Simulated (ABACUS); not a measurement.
Band-structure run, with input and output: BeSe (part 1 of 2)

The run: band-structure run of BeSe (F-43m, 2 atoms in the cell). Method and program: Kohn-Sham DFT of a periodic cell, PBEsol, SPMS ONCV 1.0 PBE, no spin polarisation (ABACUS 3.10.1).

The structure derives from an entry of the Crystallography Open Database. It belongs to a series of runs on one base structure; here: bands on the converged density.

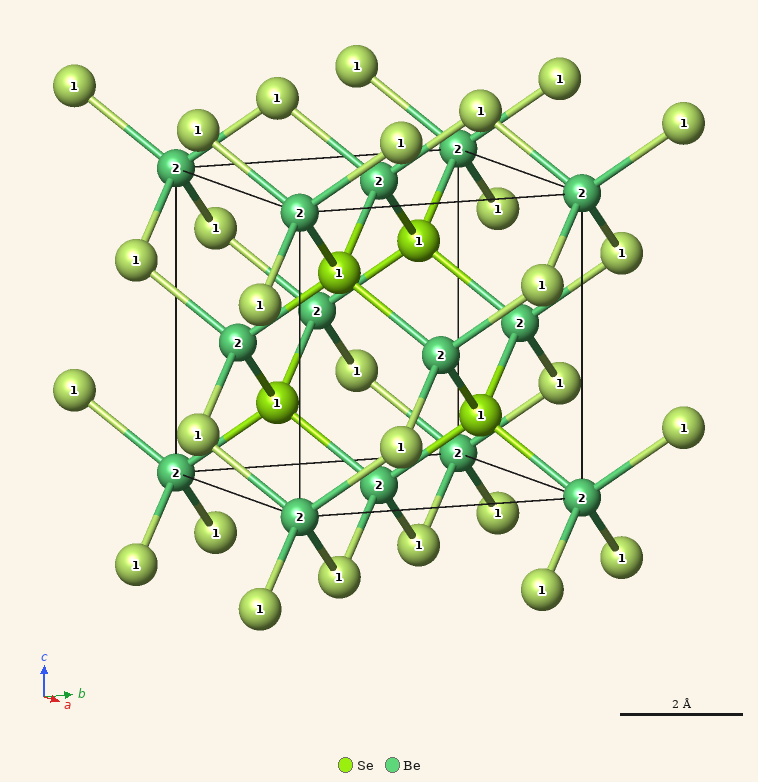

Figure 1. The structure as given in the input (ball-and-stick view of the cell 4 times as large as that of the calculation, set on its symmetry axes, seen slightly off an axis; neighbours outside the cell are drawn fainter; atoms are numbered from 1 in the order of the input). An atom can appear more than once, as a periodic image. Near neighbours in the periodic cell (some may lie outside the picture): Se has 4 Be at 2.20 Å; Be has 4 Se at 2.20 Å.

The input:
```
INPUT_PARAMETERS
suffix              BeSe
calculation         nscf
basis_type          pw
pseudo_dir          ./
symmetry            -1
dft_functional      pbesol
ecutwfc             89.0
pseudo_rcut         7
nspin               1
nbands              20
ks_solver           dav
smearing_method     fd
smearing_sigma      0.00367493
scf_thr             1e-08
scf_nmax            100
mixing_type         broyden
mixing_beta         0.7
init_chg            file
pw_diag_thr         1e-07
out_band            1
kpar                4
```

File STRU:
```
ATOMIC_SPECIES
Se 78.9710 34_Se_16_1.9_2.1_pbe_n_v1.0.upf
Be 9.0122 04_Be_4_1.8_1.9_pbe_v1.0.upf

LATTICE_CONSTANT
1.8897261246

LATTICE_VECTORS
0.0000000000 2.5350000000 2.5350000000
2.5350000000 0.0000000000 2.5350000000
2.5350000000 2.5350000000 0.0000000000

ATOMIC_POSITIONS
Direct

Se
0.0
1
0.7500000000 0.7500000000 0.7500000000 1 1 1

Be
0.0
1
0.0000000000 0.0000000000 0.0000000000 1 1 1
```

File KPT:
```
K_POINTS
12
Line
0.00000000 0.00000000 0.00000000 10 // G
0.50000000 0.00000000 0.50000000 10 // X
0.50000000 0.25000000 0.75000000 10 // W
0.37500000 0.37500000 0.75000000 10 // K
0.00000000 0.00000000 0.00000000 10 // G
0.50000000 0.50000000 0.50000000 10 // L
0.62500000 0.25000000 0.62500000 10 // U
0.50000000 0.25000000 0.75000000 10 // W
0.50000000 0.50000000 0.50000000 10 // L
0.37500000 0.37500000 0.75000000 1 // K
0.62500000 0.25000000 0.62500000 10 // U
0.50000000 0.00000000 0.50000000 1 // X
```

Hardware: 4 threads of AMD EPYC (Zen 5), 32 GiB of memory available, shared host.

Launch command:
```bash
OMP_NUM_THREADS=1 mpirun -np 4 abacus > log
```

The program's output:
```
ABACUS v3.10.1

               Atomic-orbital Based Ab-initio Computation at UStc

 ------------------------------------------------------------------------------------

 READING GENERAL INFORMATION
                           global_out_dir = OUT.BeSe/
                           global_in_card = INPUT
                               pseudo_dir = ./
                              orbital_dir =
                                    DSIZE = 4
                                    GSIZE = 1

 READING UNITCELL INFORMATION
                                    ntype = 2
                  lattice constant (Bohr) = 1.88973
              lattice constant (Angstrom) = 1

 READING ATOM TYPE 1
                               atom label = Se
                      L=0, number of zeta = 1
                      L=1, number of zeta = 1
                      L=2, number of zeta = 1
             number of atom for this type = 1

 READING ATOM TYPE 2
                               atom label = Be
                      L=0, number of zeta = 1
                      L=1, number of zeta = 1
                      L=2, number of zeta = 1
             number of atom for this type = 1

                        TOTAL ATOM NUMBER = 2
DIRECT COORDINATES
    atom                   x                   y                   z     mag                  vx                  vy                  vz
taud_Se1            0.7500000000        0.7500000000        0.7500000000  0.0000        0.0000000000        0.0000000000        0.0000000000
taud_Be1            0.0000000000        0.0000000000        0.0000000000  0.0000        0.0000000000        0.0000000000        0.0000000000

                          Volume (Bohr^3) = 219.867
                             Volume (A^3) = 32.5809

 Lattice vectors: (Cartesian coordinate: in unit of a_0)
                   +0              +2.535              +2.535
               +2.535                  +0              +2.535
               +2.535              +2.535                  +0
 Reciprocal vectors: (Cartesian coordinate: in unit of 2 pi/a_0)
            -0.197239           +0.197239           +0.197239
            +0.197239           -0.197239           +0.197239
            +0.197239           +0.197239           -0.197239
 The esolver type has been set to : ksdft_pw

                PAO radial cut off (Bohr) = 7

 Read in pseudopotential file is 34_Se_16_1.9_2.1_pbe_n_v1.0.upf
                     pseudopotential type = NC
          exchange-correlation functional = PBE
                 nonlocal core correction = 1
                        valence electrons = 16
                                     lmax = 2
                           number of zeta = 3
                     number of projectors = 6
                           L of projector = 0
                           L of projector = 0
                           L of projector = 1
                           L of projector = 1
                           L of projector = 2
                           L of projector = 2
 XC functional updated to : pbesol
          exchange-correlation functional = PBESOL
                PAO radial cut off (Bohr) = 7

 Read in pseudopotential file is 04_Be_4_1.8_1.9_pbe_v1.0.upf
                     pseudopotential type = NC
          exchange-correlation functional = PBE
                 nonlocal core correction = 0
                        valence electrons = 4
                                     lmax = 1
                           number of zeta = 2
                     number of projectors = 4
                           L of projector = 0
                           L of projector = 0
                           L of projector = 1
                           L of projector = 1
 XC functional updated to : pbesol
          exchange-correlation functional = PBESOL
     initial pseudo atomic orbital number = 11

 SETUP THE ELECTRONS NUMBER
            electron number of element Se = 16
      total electron number of element Se = 16
            electron number of element Be = 4
      total electron number of element Be = 4
            AUTOSET number of electrons:  = 20
                           occupied bands = 10
                                   NBANDS = 20
                                   NLOCAL = 18

%%%%%%%%%%%%%%%%%%%%%%%%%%%%%%%%%%%%%%%%%%%%%%%%%%%%%%%%%%%%%%%%%%%%%%%%%%%%%%%%%%%%%%%%%%%%%%%%%%%%%%%%%%
 Warning: the number of valence electrons in pseudopotential > 6 for Se: [Ar] 3d10 4s2 4p4
 Warning: the number of valence electrons in pseudopotential > 2 for Be: [He] 2s2
 Pseudopotentials with additional electrons can yield (more) accurate outcomes, but may be less efficient.
 If you're confident that your chosen pseudopotential is appropriate, you can safely ignore this warning.
%%%%%%%%%%%%%%%%%%%%%%%%%%%%%%%%%%%%%%%%%%%%%%%%%%%%%%%%%%%%%%%%%%%%%%%%%%%%%%%%%%%%%%%%%%%%%%%%%%%%%%%%%%

 SETUP THE PLANE WAVE BASIS
 energy cutoff for charge/potential (unit:Ry) = 356
            fft grid for charge/potential = [ 45, 45, 45 ]
                        fft grid division = [ 1, 1, 1 ]
        big fft grid for charge/potential = [ 45, 45, 45 ]
                                     nbxx = 91125
                                     nrxx = 91125

 SETUP PLANE WAVES FOR CHARGE/POTENTIAL
                    number of plane waves = 25101
                         number of sticks = 1135

 PARALLEL PW FOR CHARGE/POTENTIAL
     PROC   COLUMNS(POT)             PW
        1           1135          25101
 --------------- sum -------------------
        1           1135          25101
                            number of |g| = 279
                                  max |g| = 32.1729
                                  min |g| = 0

----------- Double Check Mixing Parameters Begin ------------
mixing_type: broyden
mixing_beta: 0.7
mixing_gg0: 1
mixing_gg0_min: 0.1
mixing_ndim: 8
----------- Double Check Mixing Parameters End ------------

 SETUP K-POINTS
                                    nspin = 1
                                   nkstot = 102
K-POINTS DIRECT COORDINATES
 KPOINTS    DIRECT_X    DIRECT_Y    DIRECT_Z  WEIGHT
       1  0.00000000  0.00000000  0.00000000  1.0000
       2  0.05000000  0.00000000  0.05000000  1.0000
       3  0.10000000  0.00000000  0.10000000  1.0000
       4  0.15000000  0.00000000  0.15000000  1.0000
       5  0.20000000  0.00000000  0.20000000  1.0000
       6  0.25000000  0.00000000  0.25000000  1.0000
       7  0.30000000  0.00000000  0.30000000  1.0000
       8  0.35000000  0.00000000  0.35000000  1.0000
       9  0.40000000  0.00000000  0.40000000  1.0000
      10  0.45000000  0.00000000  0.45000000  1.0000
      11  0.50000000  0.00000000  0.50000000  1.0000
      12  0.50000000  0.02500000  0.52500000  1.0000
      13  0.50000000  0.05000000  0.55000000  1.0000
      14  0.50000000  0.07500000  0.57500000  1.0000
      15  0.50000000  0.10000000  0.60000000  1.0000
      16  0.50000000  0.12500000  0.62500000  1.0000
      17  0.50000000  0.15000000  0.65000000  1.0000
      18  0.50000000  0.17500000  0.67500000  1.0000
      19  0.50000000  0.20000000  0.70000000  1.0000
      20  0.50000000  0.22500000  0.72500000  1.0000
      21  0.50000000  0.25000000  0.75000000  1.0000
      22  0.48750000  0.26250000  0.75000000  1.0000
      23  0.47500000  0.27500000  0.75000000  1.0000
      24  0.46250000  0.28750000  0.75000000  1.0000
      25  0.45000000  0.30000000  0.75000000  1.0000
      26  0.43750000  0.31250000  0.75000000  1.0000
      27  0.42500000  0.32500000  0.75000000  1.0000
      28  0.41250000  0.33750000  0.75000000  1.0000
      29  0.40000000  0.35000000  0.75000000  1.0000
      30  0.38750000  0.36250000  0.75000000  1.0000
[... 72 further k points ...]

           k-point number in this process = 26
       minimum distributed K point number = 25

[... K-POINTS CARTESIAN COORDINATES: 26 rows ...]

[... K-POINTS DIRECT COORDINATES: 26 rows ...]

 SETUP PLANE WAVES FOR WAVE FUNCTIONS
     energy cutoff for wavefunc (unit:Ry) = 89
              fft grid for wave functions = [ 45, 45, 45 ]
                    number of plane waves = 3839
                         number of sticks = 313

 PARALLEL PW FOR WAVE FUNCTIONS
     PROC   COLUMNS(POT)             PW
        1            313           3839
 --------------- sum -------------------
        1            313           3839

 SETUP NONLOCAL PSEUDOPOTENTIALS IN PLANE WAVE BASIS
 Se non-local projectors:
 projector 1 L=0
 projector 2 L=0
 projector 3 L=1
 projector 4 L=1
 projector 5 L=2
 projector 6 L=2
 Be non-local projectors:
 projector 1 L=0
 projector 2 L=0
 projector 3 L=1
 projector 4 L=1
      TOTAL NUMBER OF NONLOCAL PROJECTORS = 26

 Init Non-Local PseudoPotential table :
 Init Non-Local-Pseudopotential done.

                                     npwx = 3138

 Make real space PAO into reciprocal space.
       max mesh points in Pseudopotential = 701
     dq(describe PAO in reciprocal space) = 0.01
                                    max q = 1136
```
